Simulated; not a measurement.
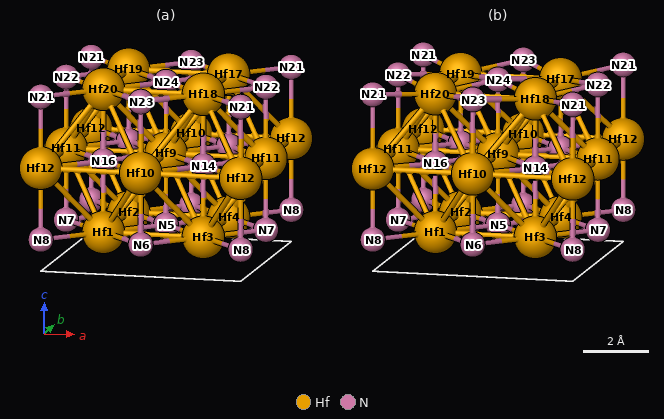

The structure of a slab of composition HfN (cut from the Fm-3m phase) before (left) and after (right) a constrained relaxation, at one scale.

A ball-and-stick model of the cell of the calculation, outlined in the plane, without the vacuum, seen slightly off an axis.

Case: clean slab, lower planes held. The slab is the (1 0 0) face of HfN. 8 atoms are held fixed.

Theory: DFT PBE+D3(BJ), scalar-relativistic, plane waves, PAW. (plane-wave cutoff 420 eV; k-point mesh 3 × 3 × 1; occupations gaussian; smearing width 0.1 eV; no spin polarisation; dipole correction; atoms relaxed in a fixed cell; force threshold 0.03 eV/Å; at most 70 steps)

Q: Summarise the run.

A: The energy falls by 0.649 eV per cell of the calculation in 4 geometry steps. The largest force component left free by the constraints goes from 1.5 to 0.015 eV/Å. The largest moves, 0.14 Å, are those of Hf atoms. By element the largest moves are Hf 0.14 Å, N 0.07 Å. The lattice vectors keep their values. Near-neighbour distances that change, for instance: Hf–N 2.258 → 2.350 Å, Hf–Hf 3.194 → 3.110 Å, Hf–N 2.258 → 2.183 Å, Hf–N 2.258 → 2.238 Å. Among the angles between lasting bonds that change: Hf–N–Hf 180.0° → 169.3°, Hf–N–Hf 90.0° → 84.6°, Hf–N–Hf 180.0° → 177.2°.

Cost: a run of the PBE+D3(BJ) relaxation behind this (24 atoms in its input) took 2.2 min on 4 threads of Arm Neoverse V1, with a peak memory of 2.4 GiB. The command was `dft run input.yaml --threads 4 --pin off --max-ram 12288MiB --backend cpu --events-out ev --progress --plain --runs-dir out`. The host was shared, so the time is rough. The program was a development build.
